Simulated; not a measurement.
**VSb2: 5 runs along one coordinate**

System: VSb2 (I4/mcm, 6 atoms in the cell).
Method: Kohn-Sham DFT of a periodic cell, PBEsol, built-in PAW, spin-polarised.

The 5 runs differ only in the geometry, by an even scaling of the cell at fixed fractional positions. The structure derives from an entry of the Crystallography Open Database.

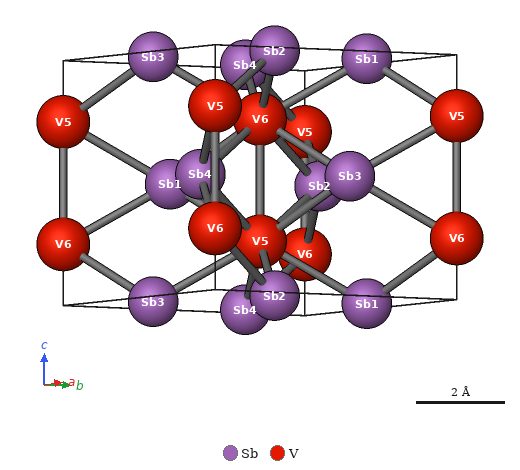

Figure 1. The structure of run 3 (ball-and-stick view of the cell 2 times as large as that of the calculation, set on its symmetry axes, seen at an oblique angle; atoms are numbered from 1 in the order of the input).

**Input of run 3**
```yaml
crystal:
  lattice:
    - [-3.2769, 3.2769, 2.8183]
    - [3.2769, -3.2769, 2.8183]
    - [3.2769, 3.2769, -2.8183]
  atoms:
    - { symbol: Sb, position: [0.84432, 0.65568, 0.5] }
    - { symbol: Sb, position: [0.34432, 0.84432, 0.18864] }
    - { symbol: Sb, position: [0.15568, 0.34432, 0.5] }
    - { symbol: Sb, position: [0.65568, 0.15568, 0.81136] }
    - { symbol: V, position: [0.75, 0.75, 0.0], spin: 2.0 }
    - { symbol: V, position: [0.25, 0.25, 0.0], spin: 2.0 }
hamiltonian:
  xc: pbesol
  pseudopotentials: { kind: paw }
magnetization:
  spin_polarized: true
kpoints:
  mp_grid: { grid: [6, 6, 6] }
scf:
  occupations: { method: fermi_dirac, width: 0.05 }
output:
  forces: true
  stress: true
  eigenvalues: true
```

Command:
```bash
dft run input.yaml --threads 2 --pin off --max-ram 5632MiB --backend cpu --events-out ev --progress --plain --runs-dir out
```

Lattice vectors (Å) and fractional positions of run 3:
```
  -3.276900    3.276900    2.818300
   3.276900   -3.276900    2.818300
   3.276900    3.276900   -2.818300
Sb  0.844320  0.655680  0.500000
Sb  0.344320  0.844320  0.188640
Sb  0.155680  0.344320  0.500000
Sb  0.655680  0.155680  0.811360
V   0.750000  0.750000  0.000000
V   0.250000  0.250000  0.000000
```

Run 2 differs from it as follows:
```diff
-    - [-3.2769, 3.2769, 2.8183]
-    - [3.2769, -3.2769, 2.8183]
-    - [3.2769, 3.2769, -2.8183]
+    - [-3.2549067199, 3.2549067199, 2.799384665]
+    - [3.2549067199, -3.2549067199, 2.799384665]
+    - [3.2549067199, 3.2549067199, -2.799384665]
```

**Results, with one run withheld**

```tsv
run	volume per atom (Å³)	free energy per atom, from the lowest run given (meV)	pressure (GPa)
1	19.368	0.00	0.88
2	19.772	?	?
3	20.175	7.07	−3.52
4	20.579	18.30	−5.36
5	21.386	53.32	−8.42
```

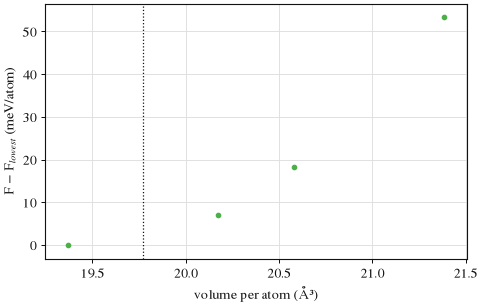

Figure 2. Free energy per atom of the runs given; the dotted line marks run 2.

Estimate the energy of run 2 from the others.

A quadratic polynomial in V^(−2/3) (the Birch–Murnaghan form), fitted to the 4 runs given, misses them by at most 0.04 meV per atom. With x = V^(−2/3) − 0.13414 Å⁻², it reads F = 11.492 − 6150.9 x + 7.9813e+05 x² (meV per atom). At run 2 it gives 0.85 meV per atom, and the run itself gives 0.77. The slope of the fit gives a pressure −dF/dV of −1.45 GPa there, and the run prints −1.45 GPa. The fit has its minimum at 19.508 Å³ per atom, where V d²F/dV² gives 111 GPa. Cell shape and fractional positions are held, so this is the stiffness under even scaling; the relaxed bulk modulus wasn't computed.

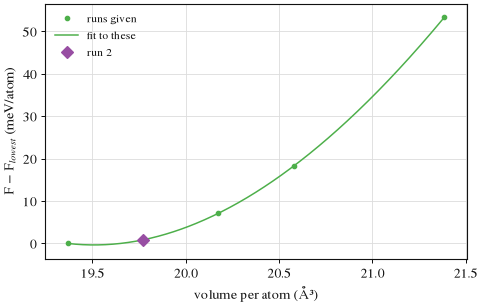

Figure 3. The fit and the withheld run.

**Output, shortened to warnings, some set-up lines, iterations and results (run 2)**
```
WARN: the starting moments were not kept: the SCF closed with an absolute magnetisation of 1.3e-5 μB, where they sum to 4 μB in size (2 sites). That is at most 0.1 of that sum. Measured as dr2_m measures the in/out step, that magnetisation stands 5.5e-11 eV from none, at or under the dr2_threshold of 1.0e-7 eV: it is no larger than a step whose dr2_m would equal this threshold. The system may …
Basis set: ecut = 420 eV, 2257 PW (Γ), exchange–correlation on 80×80×80 points (8 copies of the dense FFT grid, shifted against one another)
Symmetry: 16 space group operations
k-points: 30 of 216
Initial density: superposition of atomic densities (chi_scale 0.1, normalization cell)
[...]
SCF iter   1: F=—  HF=-31404.160975 eV  |F-HF|=—  |Δ(HF+E_count)|=         —  Δρ=6.33e-2 (↑6.33e-2 ↓5.06e-2)  dr2=2.06e0  dr2_m=3.22e0  M=0.791 μB ∫|m|=1.071 μB  β_m=0.30  …
SCF iter   2: F=—  HF=-31403.548717 eV  |F-HF|=—  |Δ(HF+E_count)|=   6.12e-1  Δρ=4.02e-2 (↑3.78e-2 ↓4.02e-2)  dr2=1.83e0  dr2_m=1.47e0  M=0.864 μB ∫|m|=1.136 μB  β_m=0.61  …
SCF iter   3: F=—  HF=-31403.939729 eV  |F-HF|=—  |Δ(HF+E_count)|=   3.91e-1  Δρ=1.38e-2 (↑1.13e-2 ↓1.38e-2)  dr2=8.38e-1  dr2_m=1.17e-1  M=0.647 μB ∫|m|=0.837 μB  β_m=0.80  …
SCF iter   4: F=—  HF=-31403.546689 eV  |F-HF|=—  |Δ(HF+E_count)|=   3.93e-1  Δρ=4.74e-3 (↑4.74e-3 ↓2.33e-3)  dr2=4.20e-2  dr2_m=3.98e-3  M=0.333 μB ∫|m|=0.435 μB  β_m=0.88  …
SCF iter   5: F=—  HF=-31403.679506 eV  |F-HF|=—  |Δ(HF+E_count)|=   1.33e-1  Δρ=5.75e-3 (↑5.75e-3 ↓2.09e-3)  dr2=9.98e-2  dr2_m=4.27e-3  M=0.255 μB ∫|m|=0.330 μB  β_m=0.88  …
[... 5 lines ...]
SCF iter  11: F=—  HF=-31403.697591 eV  |F-HF|=—  |Δ(HF+E_count)|=   6.44e-6  Δρ=1.20e-5 (↑1.20e-5 ↓5.09e-6)  dr2=5.34e-7  dr2_m=1.80e-8  M=0.001 μB ∫|m|=0.001 μB  β_m=1.00  …
SCF iter  12: F=—  HF=-31403.697591 eV  |F-HF|=—  |Δ(HF+E_count)|=   3.25e-8  Δρ=4.09e-6 (↑4.09e-6 ↓2.29e-6)  dr2=5.63e-8  dr2_m=1.07e-9  M=0.000 μB ∫|m|=0.000 μB  β_m=0.94  …
SCF iter  13: F=—  HF=-31403.697591 eV  |F-HF|=—  |Δ(HF+E_count)|=   5.14e-9  Δρ=6.34e-7 (↑3.81e-7 ↓6.34e-7)  dr2=1.02e-9  dr2_m=7.03e-11  M=0.000 μB ∫|m|=0.000 μB  β_m=0.97  …
SCF iter  14: F=-31403.697591 eV  HF=-31403.697591 eV  |F-HF|=2.04e-10  |Δ(HF+E_count)|=  3.64e-12  Δρ=1.79e-7 (↑1.69e-7 ↓1.79e-7)  dr2=2.55e-10  dr2_m=4.17e-13  M=-0.000 μB …
SCF 1 converged in 14 iterations: F = -31403.697591 eV  dr2 = 2.55e-10
WARN: the starting moments were not kept: the SCF closed with an absolute magnetisation of 1.3e-5 μB, where they sum to 4 μB in size (2 sites). That is at most 0.1 of that sum. Measured as dr2_m measures the in/out step, that magnetisation stands 5.5e-11 eV from none, at or under the dr2_threshold …
SCF converged after 14 iterations
Magnetization: -0.0000 μB (43.0000 up, 43.0000 down)
Absolute magnetization: 0.0000 μB (∫|ρ↑−ρ↓|, with the PAW one-centre terms)
Spin contamination: 0.0000 ħ² per cell (⟨S²⟩ above its minimum at these occupations)
Per-site moments (μB) at R_I (Å): [(1.1720260763715974e-7, 1.1674809090085358), (1.1720260737405499e-7, 1.1674809090085358), (1.1720260774266372e-7, 1.167480909008536), (1.1720260753805831e-7, 1.1674809090085358), (-5.577265465234579e-6, 1.1547461743125), (-5.577265465196406e-6, 1.1547461743125)]
Free energy (F): -31403.697591 eV
Harris-Foulkes:  -31403.697591 eV  (|F-HF|=2.04e-10)
Internal energy: -31403.656285 eV  (E = F + TS)
E sigma→0 (E₀):  -31403.676938 eV
Entropy (-TS):   -0.041306 eV (-6.884 meV/atom)
Fermi energy:    14.953929 eV
--- Per-component energies (eV) ---
  E_band       = -736.483502
  E_kinetic    = 1510.757038
  E_local      = -7232.289355  (includes V_loc(G=0)·N_el)
  E_nonlocal   = 1376.933147
[...]
```

Warnings of the run: starting moments were lost or changed.

Cost: 5 timed runs behind this (PBEsol single point; inputs of 6 atoms) needed 35 to 47 s of wall time each (median 39 s), on 2 threads of Arm Neoverse N1. The hosts were shared, so the times are rough. The program was a development build.
